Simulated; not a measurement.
# Si16PC15 (cell with a defect): what the fields show

The calculation's input:

```
crystal:
  lattice:
    - [4.3567947576, -4.3567947576, 4.3567947576]
    - [-4.3567947576, -4.3567947576, -4.3567947576]
    - [4.3567947576, 4.3567947576, -4.3567947576]
  atoms:
    - { symbol: Si, position: [0.5, 0.5, 0.75], spin: 0.2 }
    - { symbol: Si, position: [0.75, 0.5, 0.5] }
    - { symbol: Si, position: [0.75, 0.25, 0.75] }
    - { symbol: Si, position: [0.0, 0.5, 0.25] }
    - { symbol: Si, position: [0.0, 0.25, 0.5], spin: 0.2 }
    - { symbol: Si, position: [0.0, 0.0, 0.75] }
    - { symbol: Si, position: [0.25, 0.5, 0.0] }
    - { symbol: Si, position: [0.25, 0.25, 0.25], spin: 0.2 }
    - { symbol: Si, position: [0.25, 0.0, 0.5], spin: 0.2 }
    - { symbol: Si, position: [0.25, 0.75, 0.75] }
    - { symbol: Si, position: [0.5, 0.25, 0.0] }
    - { symbol: Si, position: [0.5, 0.0, 0.25] }
    - { symbol: Si, position: [0.5, 0.75, 0.5] }
    - { symbol: Si, position: [0.75, 0.0, 0.0] }
    - { symbol: Si, position: [0.75, 0.75, 0.25] }
    - { symbol: Si, position: [0.0, 0.75, 0.0] }
    - { symbol: P, position: [0.25, 0.25, 0.5], spin: 0.2 }
    - { symbol: C, position: [0.5, 0.25, 0.25] }
    - { symbol: C, position: [0.5, 0.0, 0.5] }
    - { symbol: C, position: [0.75, 0.25, 0.0] }
    - { symbol: C, position: [0.75, 0.0, 0.25] }
    - { symbol: C, position: [0.75, 0.75, 0.5] }
    - { symbol: C, position: [0.0, 0.25, 0.75] }
    - { symbol: C, position: [0.0, 1.0, 0.0] }
    - { symbol: C, position: [0.0, 0.75, 0.25] }
    - { symbol: C, position: [0.0, 0.5, 0.5] }
    - { symbol: C, position: [0.25, 0.0, 0.75] }
    - { symbol: C, position: [0.25, 0.75, 0.0] }
    - { symbol: C, position: [0.25, 0.5, 0.25] }
    - { symbol: C, position: [0.5, 0.75, 0.75] }
    - { symbol: C, position: [0.5, 0.5, 0.0] }
    - { symbol: C, position: [0.75, 0.5, 0.75] }
  host:
    lattice:
      - [0.0, 2.1783973788, 2.1783973788]
      - [2.1783973788, 0.0, 2.1783973788]
      - [2.1783973788, 2.1783973788, 0.0]
    atoms:
      - { symbol: Si, position: [0.25, 0.25, 0.25] }
      - { symbol: C, position: [0.0, 0.0, 0.0] }
basis:
  ecutwfc: 420
  xc_grid: 2
kpoints:
  mp_grid: { grid: [2, 2, 2], shift: [0.5, 0.5, 0.5] }
hamiltonian:
  xc: pbesol
scf:
  occupations: { method: gaussian, width: 0.02 }
  lower_state_search: "off"
output:
  forces: true
  stress: false
  eigenvalues: true
  populations: true
  charged_corrections:
    defect_position: [0.25, 0.25, 0.5]
    epsilon: [[10.4361, 0.0, 0.0], [0.0, 10.4361, 0.0], [0.0, 0.0, 10.4361]]
  write_density: true
  write_potential: true
  elf: true
  volumetric_format: npy
magnetization:
  spin_polarized: true
relax:
  adjacent_minimum: "off"
  f_tol: 0.03
  max_steps: 40
```

Run with:

```sh
dft run input.yaml --threads 8 --pin off --max-ram 16384MiB --backend cpu --events-out ev --progress --plain --runs-dir out
```

The fields are those of the run's last geometry, not of the input's.

Spin-polarised.

All numbers below come from an electronic-structure code, DFT PBEsol, scalar-relativistic, plane waves, PAW.

The density is the valence pseudo-density of a PAW calculation; it isn't the true density close to the nuclei.

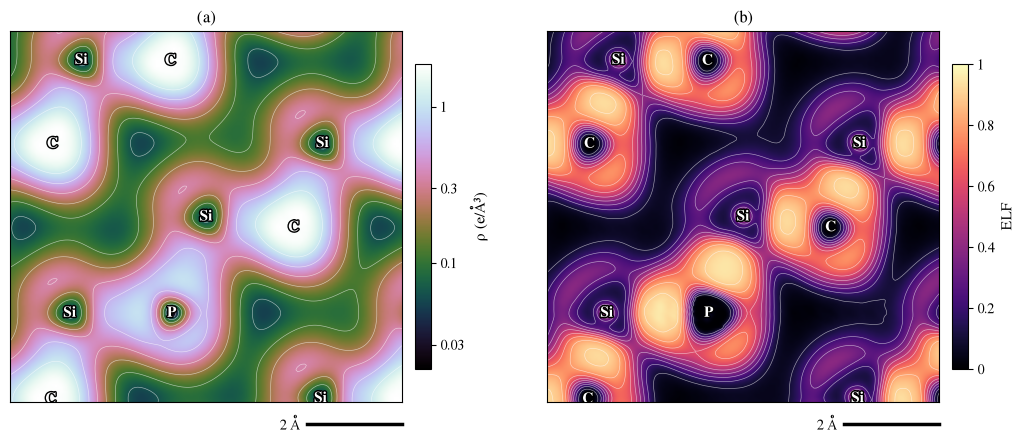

Figure 1. (a) valence electron density; (b) ELF on the (101̄) plane of the calculation cell.

Interpret the plot.

- Atoms in the plane: Si, P and C.
- Si–C (1.85 Å): the density is about 0.92 e/Å³ at the midpoint; the ELF peaks at about 0.95 between the atoms.
- Si–P (2.15 Å): the density is about 0.81 e/Å³ at the midpoint; the ELF peaks at about 0.95 between the atoms.
- Between the atoms the lowest density in this plane is 0.05 e/Å³.

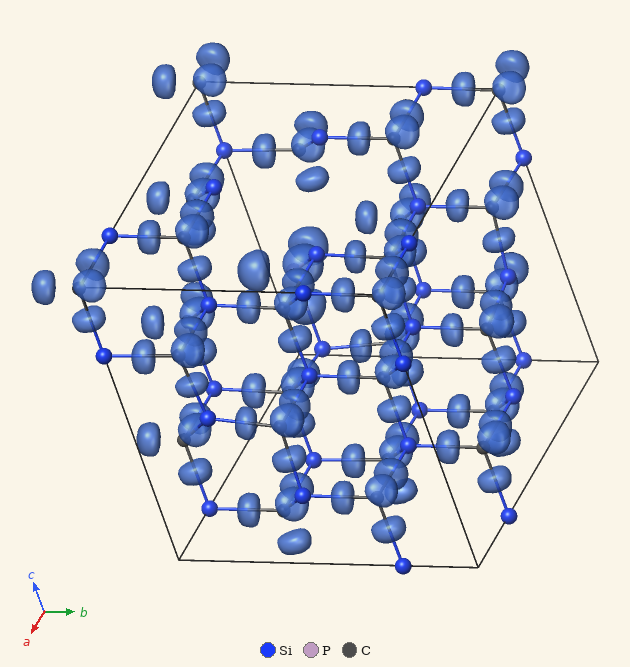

Figure 2. Isosurface of the electron localisation function at 0.85 (blue), seen at an oblique angle. Only the valence region is drawn (cores and ρ < 0.01 e/Å³ removed). Sticks mark near contacts.

Where are the electrons localised?

The surface consists of 60 regions between bonded C–Si atoms and four regions between bonded P–Si atoms, counted in one cell of 32 atoms. Regions shared between cells count once.

Does the calculation give a band gap?

It has no gap at the Fermi level in this calculation.

A run of the PBEsol relaxation behind this (32 atoms in its input) took 15 s of wall time on 8 threads of AMD EPYC 7B13 (Zen 3), with a peak memory of 1 GiB. The machine was shared, so the time is rough. The program was a development build.
